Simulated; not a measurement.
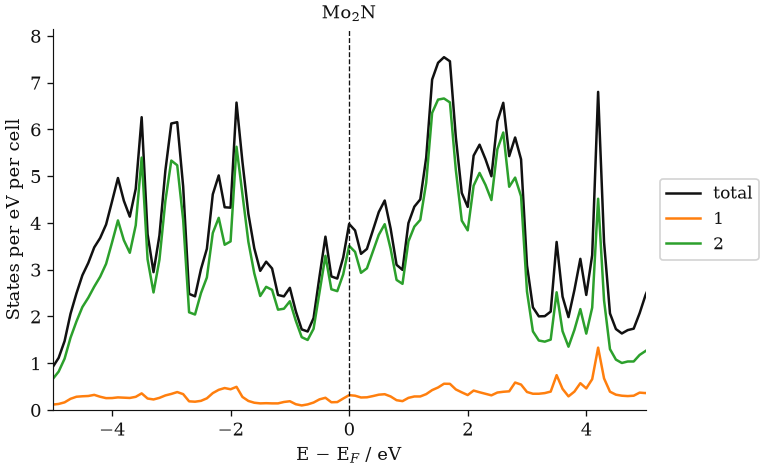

Density of states. Energies are counted from the Fermi level. The partial curves are projected on Löwdin-orthogonalised atomic shells.

Structure: Mo2N, space group I4_1/amd (No. 141), 6 atoms in the primitive cell; a = 4.200 Å, c = 8.000 Å (tetragonal axes).

r2SCAN, Mo d U = 3 eV, built-in PAW, no spin polarisation, no spin-orbit coupling, 9×9×9 k mesh in the self-consistent step, 500 eV cutoff, Fermi-Dirac smearing of 0.05 eV.

Q: The numbered curves are projections. Which is which? The candidates: Mo d, N p.

A: 1 is N p; 2 is Mo d.

Q: What is the density of states at the Fermi level?

A: It is a metal. The density of states at the Fermi level is about 3.4 per eV and cell (mean within 0.25 eV), or 0.57 per atom.

The density of states comes from the program's own step for it, whose mesh and broadening can differ from those of the self-consistent step. The PAW data sets were made with another functional. The cell is at 8 GPa in this functional.

Cost: the run behind this (6 atoms in its input) needed 56 s of wall time on 2 threads of Arm Neoverse V1, with a peak memory of 1.4 GiB. Command: `dft run input.yaml --threads 2 --pin off --max-ram 5632MiB --backend cpu --events-out ev --progress --plain --runs-dir out`. The host was shared, and the program was a development build.
